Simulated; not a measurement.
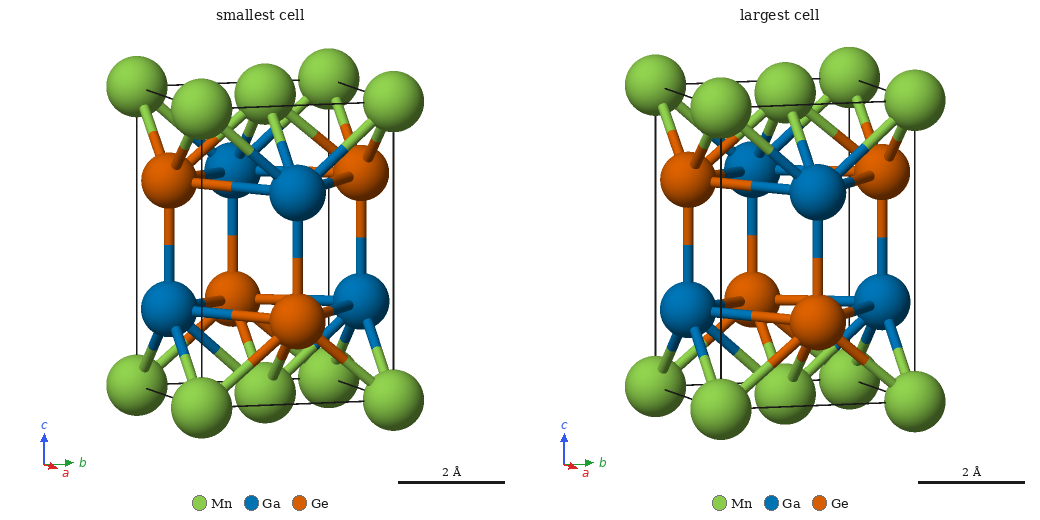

MnGaGe, PbFCl type, space group P4/nmm (No. 129), relaxed (cell and atoms, zero pressure) with four choices of dispersion term on top of PBEsol; the smallest and the largest of the relaxed conventional cells are drawn to one scale (sticks follow a distance rule). The start was a structure listed in the Materials Project.

Alike in all runs: unnamed code; functional PBEsol; potentials built-in PAW; cutoff 420 eV; k mesh 7 × 7 × 5 on the run's cell of 6 atoms; occupations fermi-dirac, width 0.05 eV; collinear spin, ferromagnetic start; no spin-orbit coupling. All runs are metallic.

| level | volume (Å³/atom) | a (Å) | c (Å) |
| --- | --- | --- | --- |
| none | ? | ? | ? |
| D3(BJ)-ATM | 14.06 | 3.845 | 5.708 |
| D3(BJ) | 13.99 | 3.838 | 5.700 |
| D4 | 14.13 | 3.851 | 5.716 |

**Fill in the row of none.**

Volume 14.43 Å³/atom; a 3.879 Å; c 5.752 Å. That is the largest volume of all.

**Order the levels by the relaxed volume, smallest first.**

D3(BJ) (13.99 Å³/atom), D3(BJ)-ATM (14.06 Å³/atom), D4 (14.13 Å³/atom), none (14.43 Å³/atom). Rows within a few tenths of a per cent can't be told apart.

Caveat: the plane-wave basis is chosen anew once the cell has moved, so the energies of steps on either side of that aren't comparable; pairwise dispersion terms can overbind metals strongly.

Run times: 4 timed runs behind this (inputs of 6 atoms) needed 60 to 62 s of wall time each, on 2 threads of Intel Xeon Platinum 8488C (Sapphire Rapids). For example: PBEsol+D4 cell relaxation, 61 s; PBEsol+D3(BJ) cell relaxation, 61 s; PBEsol cell relaxation, 62 s. Each time covers all that its run computed. The hosts were shared with other jobs. The program was a development build.
